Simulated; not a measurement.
System: GdZnPO.

The calculation's input:

```
crystal:
  lattice:
    - [5.8283110895, -3.3649769765, 5.0e-10]
    - [0.0, -6.7299539529, 1.1e-09]
    - [1.9427703632, -1.1216589938, -10.0810823505]
  atoms:
    - { symbol: Gd, position: [0.0473470696, 0.6666666667, 0.8579587911], spin: 7.53 }
    - { symbol: Gd, position: [0.7140137363, 0.3333333333, 0.8579587911], spin: 7.53 }
    - { symbol: Gd, position: [0.380680403, 0.0, 0.8579587911], spin: 7.53 }
    - { symbol: Gd, position: [0.2859862637, 0.6666666667, 0.1420412089], spin: 7.53 }
    - { symbol: Gd, position: [0.9526529304, 0.3333333333, 0.1420412089], spin: 7.53 }
    - { symbol: Gd, position: [0.619319597, 0.0, 0.1420412089], spin: 7.53 }
    - { symbol: O, position: [0.3614920085, 0.6666666667, 0.9155239746] }
    - { symbol: O, position: [0.0281586751, 0.3333333333, 0.9155239746] }
    - { symbol: O, position: [0.6948253418, 0.0, 0.9155239746] }
    - { symbol: O, position: [0.9718413249, 0.6666666667, 0.0844760254] }
    - { symbol: O, position: [0.6385079915, 0.3333333333, 0.0844760254] }
    - { symbol: O, position: [0.3051746582, 0.0, 0.0844760254] }
    - { symbol: P, position: [0.7793837215, 0.6666666667, 0.6618488354] }
    - { symbol: P, position: [0.4460503882, 0.3333333333, 0.6618488354] }
    - { symbol: P, position: [0.1127170549, 0.0, 0.6618488354] }
    - { symbol: P, position: [0.5539496118, 0.6666666667, 0.3381511646] }
    - { symbol: P, position: [0.2206162785, 0.3333333333, 0.3381511646] }
    - { symbol: P, position: [0.8872829451, 0.0, 0.3381511646] }
    - { symbol: Zn, position: [0.4706965677, 0.6666666667, 0.5879102969] }
    - { symbol: Zn, position: [0.1373632344, 0.3333333333, 0.5879102969] }
    - { symbol: Zn, position: [0.804029901, 0.0, 0.5879102969] }
    - { symbol: Zn, position: [0.8626367656, 0.6666666667, 0.4120897031] }
    - { symbol: Zn, position: [0.5293034323, 0.3333333333, 0.4120897031] }
    - { symbol: Zn, position: [0.195970099, 0.0, 0.4120897031] }
basis:
  ecutwfc: 420
  xc_grid: 2
kpoints:
  mp_grid: { grid: [3, 3, 2], shift: [0.0, 0.0, 0.5] }
hamiltonian:
  xc: pbesol
  hubbard: { sites: [{ species: Gd, l: f, u_eff: 6.0 }] }
scf:
  occupations: { method: gaussian, width: 0.02 }
  lower_state_search: "off"
output:
  forces: true
  stress: true
  eigenvalues: true
  populations: true
  write_density: true
  write_potential: true
  elf: true
  volumetric_format: npy
magnetization:
  spin_polarized: true
```

Launched as:

```sh
dft run input.yaml --threads 8 --pin off --max-ram 14336MiB --backend cpu --events-out ev --progress --plain --runs-dir out
```

Space group R-3m; a cell that goes back to a database of computed crystals (as listed there, or changed since), not necessarily the ambient phase; Hubbard U of 6 eV on Gd f only; spin-polarised.

The calculation used DFT PBEsol+U, scalar-relativistic, plane waves, PAW.

Predict the valence pseudo-density, electron localisation function and spin density between the atoms.

Answer. Gd–O (2.28 Å): ρ is about 0.52 e/Å³ halfway; the ELF peaks at about 0.85 in the valence shell of O, 0.6 Å from its nucleus, and drops to about 0.15 between the two atoms; no shared electron pair shows on this line.
Gd–P (2.99 Å): the density is about 0.2 e/Å³ at the midpoint; the ELF peaks at about 0.85 in the valence shell of P, 0.9 Å from its nucleus, and drops to about 0.15 between the two atoms.
Zn–P (2.52 Å): ρ is about 0.36 e/Å³ halfway; the ELF peaks at about 0.75 in the valence shell of P, 0.8 Å from its nucleus, and is about 0.50 at the midpoint.
The largest spin moments sit on Gd: +6.8 μB (×6) in one cell of 24 atoms: parallel moments (a ferromagnetic arrangement) in this solution. The cell of the calculation (24 atoms) carries 42.0 μB of net spin moment.

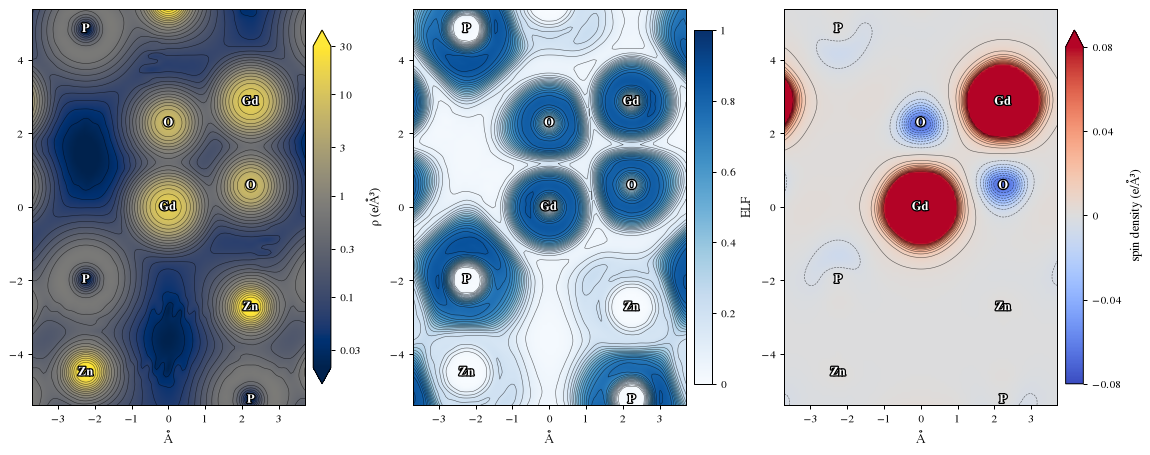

Computed valence pseudo-density, electron localisation function and spin density on the (010) plane of the calculation cell, in this order. 

Core electrons are frozen (PAW), and the valence fields are smoothed inside the atomic spheres.

Run time: the PBEsol+U single point behind this (24 atoms in its input) took 11 s of wall time on 8 threads of Intel Xeon 6975P-C (Granite Rapids), with a peak memory of 2.9 GiB. The host was shared, and the program was a development build.
